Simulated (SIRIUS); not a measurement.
**ZrO2: 7 runs along one coordinate**

System: ZrO2 (3 atoms in the cell).
Method: Kohn-Sham DFT of a periodic cell, PBEsol, dojo-sr-pbesol-0.4.1-standard, no spin polarisation (SIRIUS 7.12.0).

The 7 runs differ only in the geometry, by an even scaling of the cell at fixed fractional positions. The structure derives from a Materials Project entry.

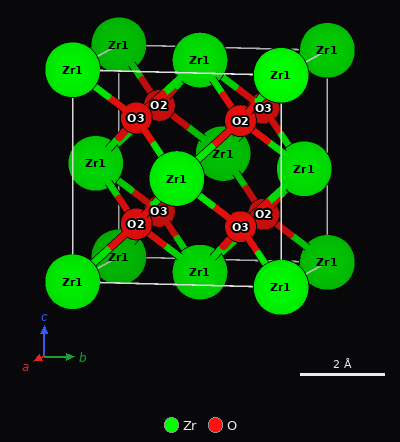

Figure 1. The structure of run 4 (ball-and-stick view of the cell 4 times as large as that of the calculation, set on its symmetry axes, seen slightly off an axis; atoms are numbered from 1 in the order of the input). An atom can appear more than once, as a periodic image.

### Input of run 4
```
{
  "control": {
    "processing_unit": "cpu",
    "verbosity": 2,
    "num_bands_to_print": 20,
    "print_forces": true,
    "print_stress": true
  },
  "parameters": {
    "electronic_structure_method": "pseudopotential",
    "xc_functionals": ["XC_GGA_X_PBE_SOL", "XC_GGA_C_PBE_SOL"],
    "gk_cutoff": 9.2,
    "pw_cutoff": 18.4,
    "ngridk": [9, 9, 9],
    "shiftk": [0, 0, 0],
    "smearing": "fermi_dirac",
    "smearing_width": 0.0018374661,
    "num_bands": 20,
    "num_mag_dims": 0,
    "num_dft_iter": 100,
    "energy_tol": 1e-08,
    "density_tol": 1e-06
  },
  "iterative_solver": {
    "type": "davidson",
    "min_tolerance": 1e-10
  },
  "mixer": {
    "type": "anderson",
    "beta": 0.7,
    "max_history": 8
  },
  "settings": {
    "tol_ne": 1e-10,
    "pseudo_grid_cutoff": 6.5
  },
  "unit_cell": {
    "lattice_vectors": [
      [0.0, 4.809490381222, 4.809490381222],
      [4.809490381222, 0.0, 4.809490381222],
      [4.809490381222, 4.809490381222, 0.0]
    ],
    "atom_coordinate_units": "lattice",
    "atom_types": ["Zr", "O"],
    "atom_files": {
      "Zr": "Zr.json",
      "O": "O.json"
    },
    "atoms": {
      "Zr": [
        [0.0, 0.0, 0.0]
      ],
      "O": [
        [0.75, 0.75, 0.75],
        [0.25, 0.25, 0.25]
      ]
    }
  }
}
```

Command:
```bash
upf_to_json Zr.upf
upf_to_json O.upf
OMP_NUM_THREADS=1 sirius.scf --input=sirius.json --output=out.json --task=0
```

Run 6 differs from it as follows:
```diff
-      [0.0, 4.809490381222, 4.809490381222],
-      [4.809490381222, 0.0, 4.809490381222],
-      [4.809490381222, 4.809490381222, 0.0]
+      [0.0, 4.872780407342, 4.872780407342],
+      [4.872780407342, 0.0, 4.872780407342],
+      [4.872780407342, 4.872780407342, 0.0]
```

### Results, with one run withheld

```csv
run,volume per atom (Å³),"free energy per atom, from the lowest run given (meV)",pressure (GPa),gap on the mesh (eV)
1,10.331,18.04,12.62,3.51
2,10.551,4.99,6.43,3.45
3,10.770,0.00,0.87,3.40
4,10.990,2.25,−4.14,3.34
5,11.210,11.02,−8.64,3.29
6,11.430,?,?,?
7,11.650,45.55,−16.33,3.18
```

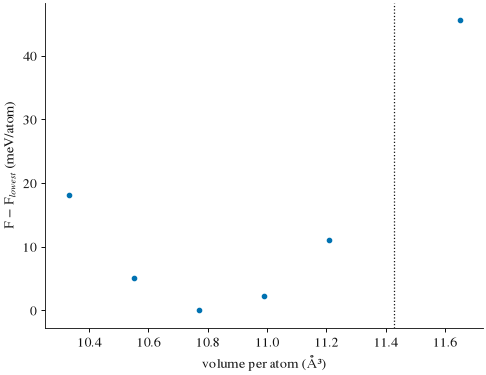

Figure 2. Free energy per atom of the runs given; the dotted line marks run 6.

Fit the runs given and predict run 6.

A cubic polynomial in V^(−2/3) (the Birch–Murnaghan form), fitted to the 6 runs given, misses them by at most 0.01 meV per atom. With x = V^(−2/3) − 0.20338 Å⁻², it reads F = 0.54148 − 1090 x + 4.6085e+05 x² + 2.9058e+05 x³ (meV per atom). At run 6 it gives 25.65 meV per atom, and the run itself gives 25.65. The slope of the fit gives a pressure −dF/dV of −12.64 GPa there, and the run prints −12.69 GPa. The fit has its minimum at 10.808 Å³ per atom, where V d²F/dV² gives 255 GPa: the bulk modulus at this level, since symmetry fixes the shape and the positions. The gap on the mesh goes, without turning, from 3.51 eV in run 1 to 3.18 eV in run 7; run 6 has 3.24 eV. These are gaps of this functional on this mesh, which can miss the band edges; they aren't the measured gap.

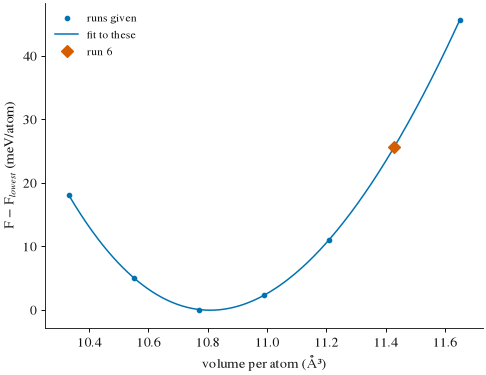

Figure 3. The fit and the withheld run.

### Some lines of the output (run 6)
```
[...]
[find] Total energy                   :     -83.78432604 (Ha),    -167.56865208 (Ry)
[find] Free energy (E-TS)             :     -83.78432604 (Ha),    -167.56865208 (Ry)
[find] band gap (eV)                  :       3.23730712
[find] Efermi                         :       0.48217469
[find] Total energy                   :     -83.78432605 (Ha),    -167.56865209 (Ry)
[find] Free energy (E-TS)             :     -83.78432605 (Ha),    -167.56865209 (Ry)
[find] band gap (eV)                  :       3.23627125
[find] Efermi                         :       0.48216440
[find] band gap (eV)                  :       3.23634090
[find] Efermi                         :       0.48216340
[find] band gap (eV)                  :       3.23634866
[find] Efermi                         :       0.48216154
[find] band gap (eV)                  :       3.23635649
[find] Efermi                         :       0.48216131
```

Time and hardware: 7 timed runs behind this (PBEsol single point; inputs of 3 atoms) needed 22 to 24 s of wall time each (median 24 s), on one thread of AMD EPYC 9R45 (Zen 5). The hosts were shared with other jobs.
